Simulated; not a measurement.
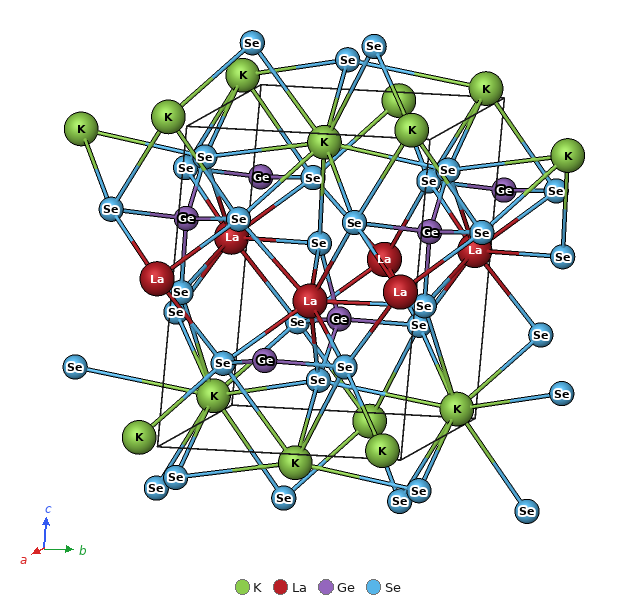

View slightly off an axis, drawn as a ball-and-stick model. The edges of the conventional unit cell are marked. Neighbours across the faces are drawn wherever a bond reaches them.

KLaGeSe₄, space group P2_1 (No. 4), a = 6.962 Å, b = 7.118 Å, c = 9.049 Å, α = 90.00°, β = 107.58°, γ = 90.00°. The model was built from a structure listed in the Materials Project. Earlier steps of the study may have refined or changed the cell and positions. An electronic-structure calculation with the program was run on it.

This one geometry was computed with an electronic-structure code (DFT, plane waves, PAW) at five levels of theory: r2SCAN, PBE with spin-orbit coupling, PBE0, HSE06 and PBE. It was relaxed beforehand with r2SCAN.

How does the band gap change with the level of theory?

PBE with spin-orbit coupling: a gap of 1.69 eV, indirect; PBE: a gap of 1.75 eV, indirect; r2SCAN: a gap of 2.11 eV, indirect; HSE06: a gap of 2.63 eV, indirect; PBE0: a gap of 3.33 eV, indirect.

Collect the results in a table.

| level | cutoff (eV) | k-mesh of the run's cell | gap (eV) | pressure (GPa) |
| --- | --- | --- | --- | --- |
| r2SCAN | 500 | 4×4×4 | 2.11 | 0.0 |
| PBE with spin-orbit coupling | 420 | 4×4×4 | 1.69 | 1.1 |
| PBE0 | 420 | 2×2×2 | 3.33 | 0.0 |
| HSE06 | 420 | 2×2×2 | 2.63 | 0.0 |
| PBE | 420 | 4×4×4 | 1.75 | 1.1 |

Gaps are taken on the k-mesh or band path of each run.

Timing: 5 timed runs behind this (inputs of 14 atoms) needed 22 s to 2.5 min of wall time each (median 34 s), on one NVIDIA H100 GPU, with 2 threads of AMD EPYC 7R13 (Zen 3). Among them: r2SCAN single point, 22 s; PBE band structure, 29 s; PBE0 single point, 2 min; HSE06 single point, 2.5 min. This isn't a like-for-like benchmark. The hosts were shared, so the times are rough. The program was a development build.
